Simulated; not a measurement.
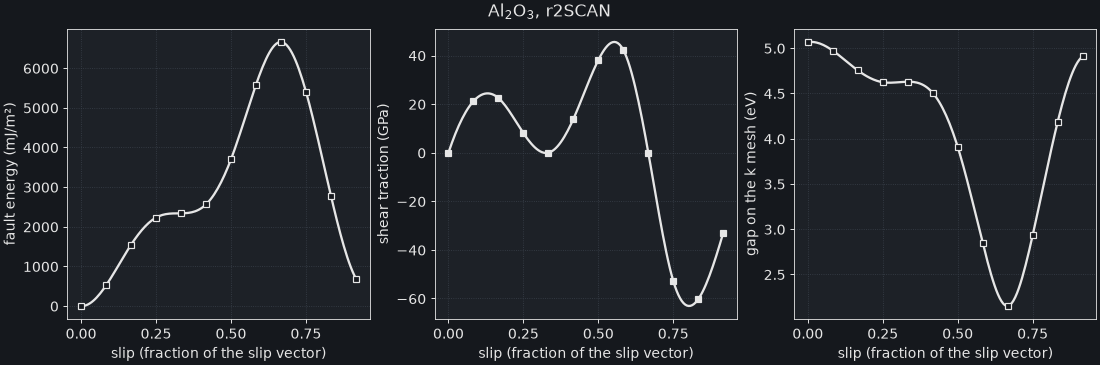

Plotted: fault energy, shear traction and gap on the k mesh against slip for Al₂O₃, space group R3m (No. 160).

Cell as given: a = 3.003 Å, b = 3.003 Å, c = 17.340 Å, α = 90.00°, β = 90.00°, γ = 60.00°; 15 atoms.

Method: rigid slide of a crystal across a plane by tilting cell vector c, one fault a cell, unrelaxed, by plane-wave density functional theory with PAW datasets, free energies less that of the undisturbed cell; scalar-relativistic. Level: r2SCAN, no spin polarisation.

| setting | value |
| --- | --- |
| wave cutoff | 500 eV |
| k mesh | 9×9×2 |
| occupations | Gaussian |
| smearing width | 0.05 eV |
| k shift | (0, 0, 0) (mesh steps) |
| start | relaxed |
| height of the cut | 0 (fraction of cell vector c) |
| slip vector | (1, 1) (multiples of cell vectors a and b) |

The numbers behind the figure:

| slip (fraction of the slip vector) | fault energy (mJ/m²) | shear traction (GPa) | gap on the k mesh (eV) |
| --- | --- | --- | --- |
| 0.0000 | 0.0 | 0 | 5.065 |
| 0.0833 | 519.5 | 21 | 4.972 |
| 0.1667 | 1544.9 | 22 | 4.754 |
| 0.2500 | 2230.2 | 8 | 4.623 |
| 0.3333 | 2337.0 | 0 | 4.629 |
| 0.4167 | 2562.0 | 14 | 4.505 |
| 0.5000 | 3699.2 | 38 | 3.908 |
| 0.5833 | 5579.1 | 42 | 2.849 |
| 0.6667 | 6660.4 | 0 | 2.151 |
| 0.7500 | 5408.9 | −53 | 2.933 |
| 0.8333 | 2783.4 | −60 | 4.183 |
| 0.9167 | 692.7 | −33 | 4.908 |

Keep in mind: odd k mesh can miss points on the zone edge.

Time and hardware: 12 of the runs behind this (r2SCAN single point; inputs of 15 atoms) took 16 to 32 s of wall time each (median 24 s), on 2 threads of Intel Xeon Platinum 8259CL (Skylake/Cascade Lake). Launch command: `dft run input.yaml --threads 2 --pin off --max-ram 5120MiB --backend cpu --events-out ev --progress --plain --runs-dir out`. The hosts were shared, so the times are rough. The program was a development build.
